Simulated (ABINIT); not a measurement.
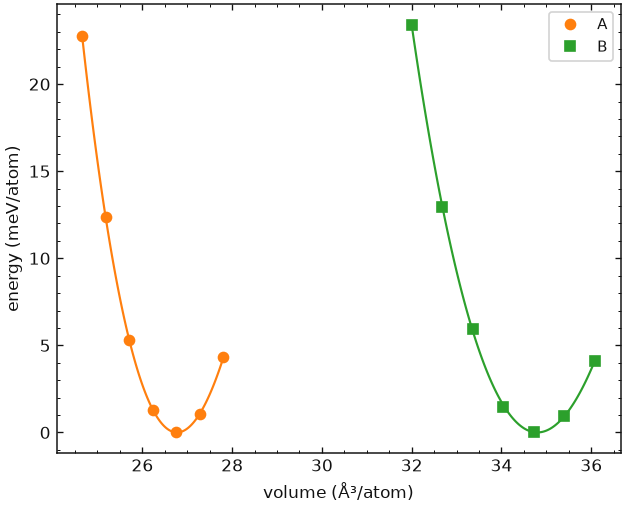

The figure compares two calculations of the energy against volume, each curve from its own zero. The first is for MgBr₂, space group P-3m1 (No. 164).

The cell holds 3 atoms.

Calculation (ABINIT 10.8.3): plane-wave DFT, no spin polarisation; energies at scaled volumes of the given cell, shape and fractions fixed, counted from the fit's minimum, third-order Birch-Murnaghan fit. Level: PBE.

| setting | value |
| --- | --- |
| k mesh | 8×8×5 |
| occupations | Fermi–Dirac |
| smearing width | 0.05 eV |
| potentials | JTH PAW PBE v2.0 |
| wave cutoff | 517 eV |
| program settings | ecut fine grid 1034.03 eV |

In the second, Br is replaced by I on all its sites, which gives MgI₂ in the same structure. The second calculation uses k mesh 8×8×4.

Question: Which of A and B is the second calculation, and what did the change do?

Answer: B. The equilibrium volume rises from 26.77 to 34.80 Å³/atom (+30 %) and the bulk modulus falls from 37.2 to 29.5 GPa (−21 %).

For both, limits of the calculation: pressures at fixed basis lie under the slope of the energies; shape and atomic fractions are frozen while scaling, which makes layered, chain and framework solids too stiff.

V0 and the bulk modulus come from third-order Birch–Murnaghan fits.

Run times: of two timed runs behind this (PBE equation of state; inputs of 3 atoms), the shorter took 4 min of wall time and the longer 4.6 min, on one thread of Arm Neoverse V1. Launch command: `abinit run.abi > log 2>&1`. The hosts were shared, so the times are rough.
